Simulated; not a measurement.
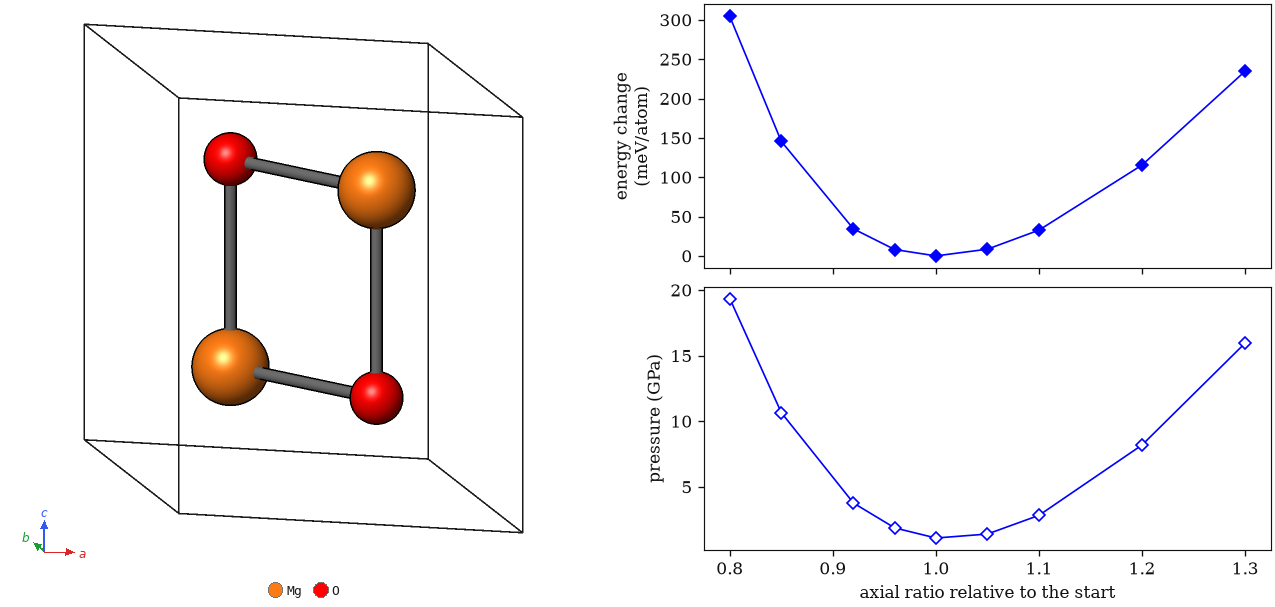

Caption: Energy change and pressure against relative axial ratio for MgO, space group P6_3/mmc (No. 194). The cell is drawn beside the plot.

The energy change is 304 meV/atom at relative axial ratio 0.80 and 235 meV/atom at 1.30; the lowest computed point is at relative axial ratio 1.00 (0 meV/atom), and no other minimum shows. The pressure goes from 19.4 GPa at relative axial ratio 0.80 to 16.0 GPa at 1.30, not monotonically, with a low of 1.1 GPa at 1.00.

Calculation: deformation of a crystal at fixed volume, lengths along the axis scaled against those across it, fractional coordinates fixed, by plane-wave density functional theory with PAW datasets, free energies less that of the undisturbed cell, pressure positive in compression; scalar-relativistic. Level: PBEsol, no spin polarisation.

wave cutoff 420 eV; k mesh 9×9×6; occupations Gaussian; smearing width 0.05 eV; k shift (0, 0, 0) (mesh steps); start as given; path axial; axis direction (0, 0, 1) (Cartesian unit vector).

The given structure:
```yaml
crystal:
  lattice:
    - [3.48638, 0.00000, 0.00000]
    - [-1.74319, 3.01929, 0.00000]
    - [0.00000, 0.00000, 4.17804]
  atoms:
    - { symbol: Mg, position: [0.66667, 0.33333, 0.75000] }
    - { symbol: Mg, position: [0.33333, 0.66667, 0.25000] }
    - { symbol: O, position: [0.66667, 0.33333, 0.25000] }
    - { symbol: O, position: [0.33333, 0.66667, 0.75000] }
```

Keep in mind: odd k mesh can miss points on the zone edge; reference crystal is not relaxed; the atomic fractions, and in a volume scan the shape, are frozen while scaling, which makes layered, chain and framework solids too stiff.

Time and hardware: 9 of the runs behind this (PBEsol single point; inputs of 4 atoms) took 1.8 to 1.9 s of wall time each (median 1.8 s), on one thread (processor not recorded). The program was a development build.
